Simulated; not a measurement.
## Run report: Al$_{4}$Ga$_{4}$P$_{8}$H (charge +1), single-point calculation (part 2 of 2)

The same run, continued: Al$_{4}$Ga$_{4}$P$_{8}$H (defect cell, 17 atoms in the cell, total charge +1); DFT, PBE, dispersion d4, plane waves, PAW, spin-polarised; cutoff 420 eV, 3×3×3 k-mesh, Gaussian smearing of 0.3 eV, collinear spins. The structure derives from a Materials Project entry. The settings are looser than a standard set-up, so the numbers are not reference values.

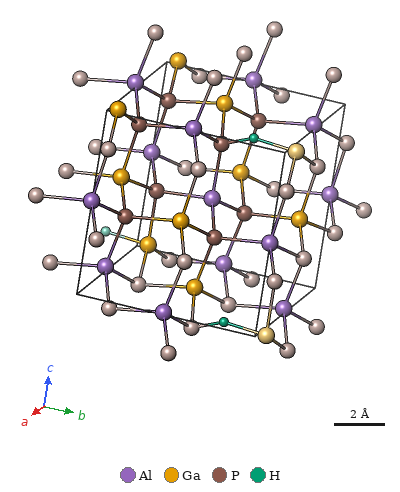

The structure as given in the input (ball-and-stick view of the cell of the calculation, seen slightly off an axis; neighbours outside the cell are drawn fainter). An atom can appear more than once, as a periodic image.

## Output, continued
```
--- Per-component energies (eV) ---
  E_band       = -278.025063
  E_kinetic    = 1121.268184
  E_local      = -10443.103195  (includes V_loc(G=0)·N_el)
  E_nonlocal   = 2013.146959
  E_hartree    = 4793.977339
  E_xc         = -928.056551
  E_vxc        = -834.621492  (∫ρ·V_xc dr)
  E_paw        = -14381.604065  (= ΣΔE_a)
  E_vpaw       = -1722.668264  (= ΣTr[D̂ρ^β])
  E_aug_tail   = -0.001701  (compensation charges beyond the density's cutoff)
  E_ewald      = -5532.783102
  E_disp       = -5.741104  (pairwise vdW)
  E_smearing   = -0.001300  (= −TS)
  E_closure    = -0.000000  (closes the sum)
  E_deformation_potential = 12.520157  (in the stress; not in F)
  Σ components = -23362.898538   (vs F -23362.898538, Δ=0.00e0)
--- Forces (eV/Å), atoms counted from 1 ---
  atom   1  Al    -0.00111978    -0.00269116    -0.00010588
  atom   2  Al     0.00392091    -0.00105710     0.00086519
  atom   3  Al    -0.00029873    -0.00852489    -0.00519265
  atom   4  Al     0.00504055    -0.00531296    -0.00325565
  atom   5  Ga    -0.00202012    -0.00038674    -0.00178566
  atom   6  Ga    -0.00249689    -0.00011620    -0.00074024
  atom   7  Ga    -0.00130534     0.00153113     0.00371210
  atom   8  Ga     0.00065138    -0.00505617    -0.00614728
  atom   9  P     -0.00051144    -0.00291943    -0.00324744
  atom  10  P      0.00182301     0.00557074     0.00607314
  atom  11  P     -0.00133420     0.00214877     0.00301608
  atom  12  P     -0.00158173    -0.00039826     0.00538574
  atom  13  P     -0.00197219     0.00012561     0.00140341
  atom  14  P     -0.00176986    -0.00041525    -0.00039035
  atom  15  P      0.00145453     0.00667186     0.00029915
  atom  16  P     -0.00392095     0.00429246     0.00228848
  atom  17  H      0.00543951     0.00653916    -0.00217448
  max |Σ_I F_I| component: 3.66e-6 eV/Å
--- Band table (eV; the first three rows and the last of 28) ---
  k-point 0 ↑: bands = ["-9.0014", "-8.8830", "-8.8728", "-8.8155", "-8.8084", "-8.4836", "-8.4545", "-8.4488", "-8.4372", "-8.4333", "-8.4277", "-8.3674", "-8.3638", "-8.3449", "-8.3363", "-8.3342", "-8.3335", "-8.3209", "-8.2536", "-8.2515", "-6.2328", "-4.8875", "-4.4122", "-4.2790", "-4.1261", "-3.6938", "-3.4950", "-3.4856", "-1.1565", "-0.5494", "-0.5216", "-0.1750", "-0.0505", "0.2037", "0.3753", "2.3994", "3.3089", "3.3520", "3.5416", "3.5554", "3.5765", "4.3107", "4.6133", "4.6497", "4.7761", "4.8229", "4.9045", "4.9543", "5.0196", "5.6021", "5.6598", "5.7119", "6.6957", "6.8418", "7.4798", "7.5469", "7.6405", "7.6822", "7.7766", "8.3926", "8.4333", "8.4998", "8.5982", "9.5435", "10.0458", "10.0856", "10.2261", "10.3502", "10.3980", "10.5013", "10.6782", "10.7058", "10.8490", "11.1215", "13.3441", "13.9935", "14.1892", "14.2554", "14.5864", "14.8111", "14.9323", "15.6429", "16.1788", "16.2830", "16.3005", "16.4347", "16.4807", "16.5221"]
  k-point 1 ↑: bands = ["-9.0012", "-8.8828", "-8.8727", "-8.8155", "-8.8080", "-8.4829", "-8.4529", "-8.4478", "-8.4368", "-8.4338", "-8.4275", "-8.3671", "-8.3624", "-8.3457", "-8.3378", "-8.3353", "-8.3340", "-8.3236", "-8.2541", "-8.2518", "-5.9585", "-5.1212", "-4.5387", "-4.2590", "-4.1014", "-3.8296", "-3.8051", "-3.7222", "-0.6682", "-0.1553", "-0.0592", "0.2131", "0.3237", "0.6980", "1.1220", "2.0697", "2.8138", "2.8324", "3.2054", "3.4407", "3.5326", "3.6332", "3.6745", "3.6938", "3.8452", "4.1835", "4.3474", "4.5354", "4.9223", "4.9358", "5.3838", "5.4152", "7.3920", "7.7400", "8.0331", "8.1354", "8.3773", "8.6670", "8.8461", "9.1350", "9.2677", "9.4975", "9.7285", "10.1006", "10.5295", "10.5462", "10.5901", "10.6539", "10.7168", "10.9637", "11.1166", "11.4344", "11.5724", "11.7640", "12.6729", "12.9956", "13.1464", "13.4313", "13.5750", "13.7118", "13.7843", "13.8914", "14.0528", "14.1557", "14.3705", "14.4880", "14.8639", "15.0207"]
  k-point 2 ↑: bands = ["-9.0013", "-8.8826", "-8.8726", "-8.8155", "-8.8085", "-8.4848", "-8.4555", "-8.4481", "-8.4340", "-8.4322", "-8.4261", "-8.3674", "-8.3642", "-8.3445", "-8.3368", "-8.3341", "-8.3335", "-8.3262", "-8.2542", "-8.2520", "-5.9338", "-5.1570", "-4.6343", "-4.1755", "-4.0258", "-3.9454", "-3.7608", "-3.6880", "-0.6308", "-0.1712", "0.0675", "0.2015", "0.4329", "0.6473", "0.7811", "1.8075", "2.9211", "2.9720", "3.2130", "3.5170", "3.5601", "3.6492", "3.6997", "3.7177", "3.8141", "4.3307", "4.3598", "4.4682", "5.0008", "5.0045", "5.4113", "5.4327", "7.1935", "7.8877", "8.0006", "8.2077", "8.2701", "8.5538", "8.7154", "8.9554", "9.1718", "9.6059", "9.8174", "10.0028", "10.4834", "10.5209", "10.5806", "10.6138", "10.7375", "10.7854", "10.9654", "11.5914", "11.6557", "12.0099", "12.5759", "13.0310", "13.2205", "13.4021", "13.5344", "13.8109", "13.8542", "14.0016", "14.2309", "14.3074", "14.5693", "14.6200", "15.0382", "15.1619"]
  k-point 13 ↓: bands = ["-9.0014", "-8.8832", "-8.8726", "-8.8155", "-8.8086", "-8.4836", "-8.4552", "-8.4478", "-8.4372", "-8.4338", "-8.4280", "-8.3673", "-8.3638", "-8.3443", "-8.3362", "-8.3342", "-8.3334", "-8.3218", "-8.2538", "-8.2515", "-5.8671", "-5.0132", "-4.5507", "-4.4137", "-4.3526", "-4.2273", "-3.5986", "-3.4454", "-0.7603", "0.0029", "0.1261", "0.5560", "0.6740", "0.9401", "1.1406", "1.8880", "2.6686", "2.7923", "3.0406", "3.0734", "3.2431", "3.3435", "3.4875", "3.7232", "3.8279", "3.8853", "4.5238", "4.5971", "4.7075", "4.9024", "4.9332", "5.0088", "7.5855", "8.2011", "8.4632", "8.8924", "8.9271", "9.1382", "9.2452", "9.2781", "9.3814", "9.5283", "9.8325", "10.1258", "10.4042", "10.6130", "10.8134", "10.9015", "11.0881", "11.2551", "11.3185", "11.3433", "11.3783", "11.7044", "12.6991", "12.7776", "12.9757", "13.1773", "13.3472", "13.3751", "13.4042", "13.5156", "13.6857", "13.8920", "14.0764", "14.1427", "14.2989", "14.5804"]
```

This output came from the following input.

## The input
```yaml
crystal:
  lattice:
    - [3.896075143, -3.896075143, 5.5019999376]
    - [-3.896075143, -3.896075143, -5.5019999376]
    - [3.896075143, 3.896075143, -5.5019999376]
  atoms:
    - { symbol: Al, position: [0.5051550411, 0.9906106025, 0.0190754176], spin: 3.0 }
    - { symbol: Al, position: [-0.0004706557, 0.9975972097, 0.5074568862], spin: 3.0 }
    - { symbol: Al, position: [0.0084497335, 0.486975047, 0.0159262484], spin: 2.0 }
    - { symbol: Al, position: [0.5075977476, 0.50783239, 0.5075095829], spin: 2.0 }
    - { symbol: Ga, position: [0.506712196, -0.0024895752, 0.5066286062], spin: 2.0 }
    - { symbol: Ga, position: [0.0572210931, 0.076024959, 0.0381370724], spin: 2.0 }
    - { symbol: Ga, position: [0.0068650073, 0.4990339117, 0.5144653651], spin: 2.0 }
    - { symbol: Ga, position: [0.4944299515, 0.4876297431, 0.0162686798], spin: 1.0 }
    - { symbol: P, position: [0.7584978876, 0.1263180773, 0.3883895679], spin: 1.0 }
    - { symbol: P, position: [0.2542554255, 0.1144117065, 0.8820898415], spin: 3.0 }
    - { symbol: P, position: [0.2538742289, 0.6247218782, 0.3874298776], spin: 3.0 }
    - { symbol: P, position: [0.7237997411, 0.5717920416, 0.8763396054], spin: 3.0 }
    - { symbol: P, position: [0.7431935766, 0.1153068821, 0.8823236932], spin: 2.0 }
    - { symbol: P, position: [0.2668225006, 0.1334298527, 0.3997329435], spin: 1.0 }
    - { symbol: P, position: [0.2525177749, 0.6182440149, 0.8880770175], spin: 3.0 }
    - { symbol: P, position: [0.7593452043, 0.6254443364, 0.3883985763], spin: 2.0 }
    - { symbol: H, position: [-0.1030399826, 0.7898688762, 0.0031517973], spin: 3.0 }
total_charge: 1
basis:
  ecutwfc: 420
  xc_grid: 2
kpoints:
  mp_grid: { grid: [3, 3, 3], shift: [0.0, 0.0, 0.0] }
hamiltonian:
  xc: pbe
  dispersion: d4
scf:
  occupations: { method: gaussian, width: 0.3 }
output:
  forces: true
  eigenvalues: true
magnetization:
  spin_polarized: true
```

Command:
```bash
dft run input.yaml --threads 4 --pin off --max-ram 10240MiB --backend cpu --events-out ev --progress --plain --runs-dir out
```

## Key numbers

| quantity | value |
| --- | --- |
| outcome | converged |
| electrons treated | 104 |
| free energy | −23362.8985 eV |
| Fermi energy | 6.223 eV |
| gap on the k-point mesh | 0.98 eV |
| net moment of the cell | 0.00 μB |
| integrated absolute moment | 0.00 μB |
| largest force (length of the vector) | 0.010 eV/Å |
| hardware | 4 threads of Intel Xeon @ 2.50GHz (Skylake/Cascade Lake), 189 GiB of memory available, shared host |
| wall time | 63 s (CPU time 3.9 min) |
| peak memory | 1.3 GiB |

## Remarks

Settings noted for this run: scf.occupations.width set to 0.3 (from 0.02); magnetization set to {"spin_polarized": true}; hamiltonian.dispersion set to d4. These settings are looser than, or depart from, a standard set-up, so the numbers are not reference values for this system. The program warns: starting moments were lost or changed. The cell is charged and computed with a neutralising background, so its energy and pressure depend on the cell and aren't those of a real crystal. The mesh needn't hold the band edges, so the true gap of this method can differ.
